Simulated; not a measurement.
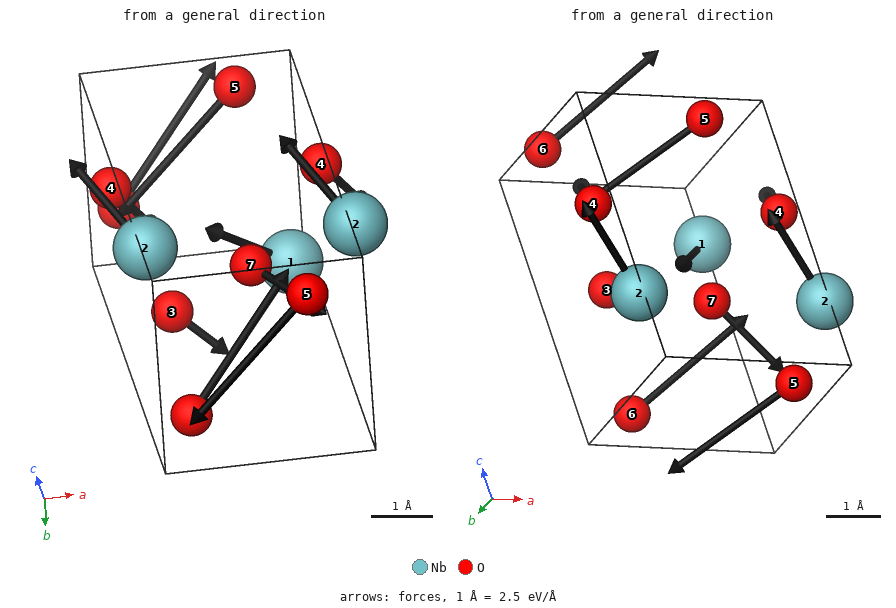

The figure gives a spheres-only picture of the atoms, viewed from two general directions. The edges of the cell (the run's own, in a reduced setting) are marked. The arrows are the computed forces on the atoms.

System: Nb2O5. Method used: DFT PBEsol, scalar-relativistic, plane waves, PAW. It ran with a basis cut at 420 eV, k-points about 0.23 Å⁻¹ apart, Gaussian smearing of 0.05 eV, no spin polarisation.

Are the forces small enough to call this converged?

Answer. No. The atoms still feel forces of up to about 6.5 eV/Å, far above a usual threshold of 0.01 to 0.03 eV/Å.

On which atom is the force largest?

Answer. O5 and O6, about 6.5 eV/Å.

State the average force for each kind of atom.

Answer. Mean magnitudes: about Nb 4.1 eV/Å, O 4.6 eV/Å.

Starting structure: a structure listed in the Materials Project. The cell was then strained or its atoms displaced on purpose. It went into a calculation with the program.

Time and hardware: the PBEsol single point behind this (7 atoms in its input) took 11 s of wall time on 2 threads of Arm Neoverse V2, with a peak memory of 0.42 GiB. The host was shared, and the program was a development build.
